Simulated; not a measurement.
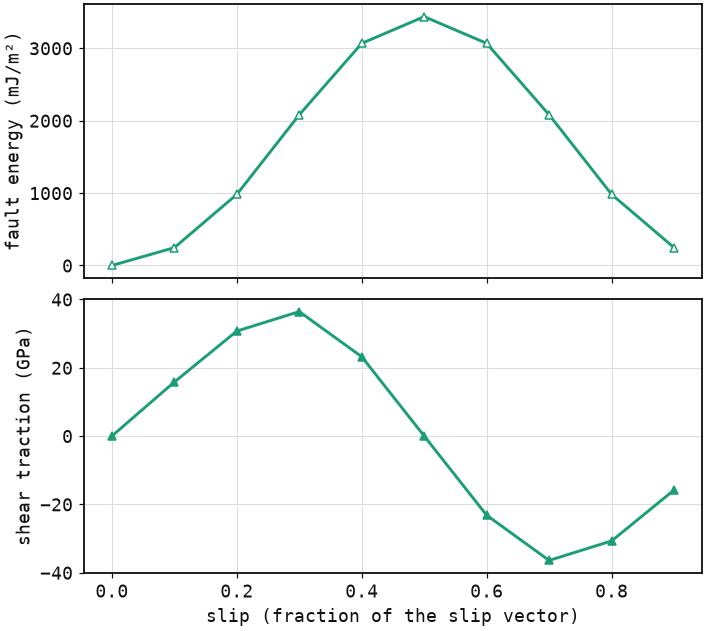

The picture above shows the fault energy and shear traction against slip for Mo, space group Im-3m (No. 229).

Structure:
```
CELL_PARAMETERS angstrom
-1.57100 1.57100 -1.57100
-1.57100 -1.57100 1.57100
0.00000 6.28400 6.28400
ATOMIC_POSITIONS crystal
Mo 0.00000 0.00000 0.87500
Mo 0.50000 0.50000 0.12500
Mo 0.00000 0.00000 0.37500
Mo 0.50000 0.50000 0.62500
```

Calculation: rigid slide of a crystal across a plane by tilting cell vector c, one fault a cell, unrelaxed, by plane-wave density functional theory with PAW datasets, free energies less that of the undisturbed cell; scalar-relativistic. Level: PBEsol, no spin polarisation.

- wave cutoff: 420 eV
- k mesh: 18×18×6
- occupations: Gaussian
- smearing width: 0.15 eV
- k shift: (0, 0, 0) (mesh steps)
- start: as given
- height of the cut: 0 (fraction of cell vector c)
- slip vector: (1, 1) (multiples of cell vectors a and b)

The points at slip 0.6, 0.7, 0.8 and 0.9 follow from computed ones by symmetry.

Q: How high is the barrier to slip, and is there a metastable fault?

A: The highest fault energy among the points, a lower bound to the barrier to rigid slip along this vector, is 3440 mJ/m² at slip 0.5; no local minimum, hence no metastable fault, shows among the points.

Q: What does the shear traction do across the range?

A: It goes from 0.00 GPa at slip 0.0 to −15.81 GPa at 0.9, not monotonically, with a high of 36.43 GPa at 0.3 and a low of −36.43 GPa at 0.7.

Limits of the calculation: reference crystal is not relaxed.

The computed values:

| slip (fraction of the slip vector) | fault energy (mJ/m²) | shear traction (GPa) |
| --- | --- | --- |
| 0.0 | 0.0 | 0.00 |
| 0.1 | 246.2 | 15.81 |
| 0.2 | 981.6 | 30.72 |
| 0.3 | 2080.4 | 36.43 |
| 0.4 | 3067.0 | 23.20 |
| 0.5 | 3436.0 | −0.01 |
| 0.6 | 3067.0 | −23.20 |
| 0.7 | 2080.4 | −36.43 |
| 0.8 | 981.6 | −30.72 |
| 0.9 | 246.2 | −15.81 |

Timing: 6 of the runs behind this (PBEsol single point; inputs of 4 atoms) took 19 to 32 s of wall time each (median 24 s), on 2 threads of Arm Neoverse V2 or Intel Xeon Platinum 8259CL (Skylake/Cascade Lake). Launch command: `dft run input.yaml --threads 2 --pin off --max-ram 5120MiB --backend cpu --events-out ev --progress --plain --runs-dir out`. The hosts were shared, so the times are rough. The program was a development build.
